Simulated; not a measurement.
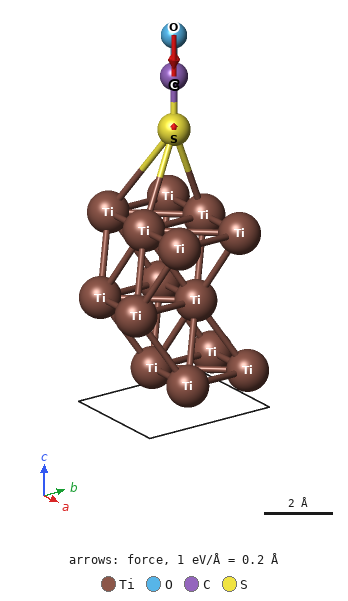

Starting geometry of a slab of composition Ti₁₂CSO (cut from the Fm-3m phase) with the computed forces as red arrows. The picture is a ball-and-stick view of the cell of the calculation, outlined in the plane, without the vacuum (origin shifted), seen slightly off an axis.

Case: 1 COS a cell, donor, over a bridge Ti-Ti site. The slab is the (1 1 1) face of Ti with COS on it. 4 atoms are held fixed.

Level of theory: DFT PBE+D3(BJ), scalar-relativistic, plane waves, PAW.

The input:
```yaml
crystal:
  lattice:
    - [5.7102790045, 0.0, 0.0]
    - [-2.8551395022, 4.9452466806, 0.0]
    - [0.0, 0.0, 25.5113232833]
  atoms:
    - { symbol: Ti, position: [0.3333333333, 0.1666666667, 0.3135862422] }
    - { symbol: Ti, position: [0.3333333333, 0.6666666667, 0.3135862422] }
    - { symbol: Ti, position: [0.8333333333, 0.1666666667, 0.3135862422] }
    - { symbol: Ti, position: [0.8333333333, 0.6666666667, 0.3135862422] }
    - { symbol: Ti, position: [0.6666666667, 0.3333333333, 0.4016559772] }
    - { symbol: Ti, position: [0.6666666667, 0.8333333333, 0.4016559772] }
    - { symbol: Ti, position: [0.1666666667, 0.3333333333, 0.4016559772] }
    - { symbol: Ti, position: [0.1666666667, 0.8333333333, 0.4016559772] }
    - { symbol: Ti, position: [0.0, 0.5, 0.4895470411] }
    - { symbol: Ti, position: [0.0, 0.0, 0.4895470411] }
    - { symbol: Ti, position: [0.5, 0.5, 0.4895470411] }
    - { symbol: Ti, position: [0.5, 0.0, 0.4895470411] }
    - { symbol: O, position: [0.5, 0.75, 0.7117581721] }
    - { symbol: C, position: [0.5, 0.75, 0.6632503003] }
    - { symbol: S, position: [0.5, 0.75, 0.6000861915] }
basis:
  ecutwfc: 420
kpoints:
  mp_grid: { grid: [4, 4, 1] }
hamiltonian:
  xc: pbe
  dispersion: d3bj
scf:
  occupations: { method: gaussian, width: 0.1 }
output:
  forces: true
  eigenvalues: true
  write_density: true
  write_potential: true
  elf: true
  volumetric_format: npy
relax:
  adjacent_minimum: "off"
  f_tol: 0.04
  max_steps: 100
  constraints: [{ sites: [0, 1, 2, 3] }]
efield:
  axis: 3
  dipole_correction: true
  ramp_width: 0.04
```

Command:
```bash
dft run input.yaml --threads 4 --pin off --max-ram 10240MiB --backend cpu --events-out ev --progress --plain --runs-dir out
```

Question: What follows when this structure is relaxed?

Answer: It isn't relaxed: the largest force vector, on O13, is 5.28 eV/Å. The final displacements have little in common with the starting forces (cosine between the two patterns 0.07). After 35 geometry steps the energy has fallen by 4.261 eV per cell of the calculation. The largest force component goes from 5.3 to 0.022 eV/Å. The largest moves, 3.34 Å, are those of O13 and C14. O13 goes at 41° to the normal (−c side). Largest moves by element: O 3.34 Å, C 3.32 Å, S 1.35 Å, Ti 0.17 Å. The cell stays as it was. Among the contacts that change: Ti9–C14 5.075 → 2.079 Å, C14–S15 1.611 → 3.195 Å, Ti11–C14 4.656 → 3.196 Å, Ti10–S15 3.751 → 2.363 Å. New bonds form: Ti10–S15 (3.75 → 2.36 Å), Ti9–C14 (5.07 → 2.08 Å). Bonds break: C14–S15 (1.61 → 3.20 Å).

Limits of the set-up: the periodic images lie only 5.7 Å apart, so the values are limited by the cell's size.

Run time: the PBE+D3(BJ) relaxation behind this (15 atoms in its input) took 17 min on 4 threads of Arm Neoverse N1, with a peak memory of 2 GiB. The host was shared, so the time is rough. The program was a development build.
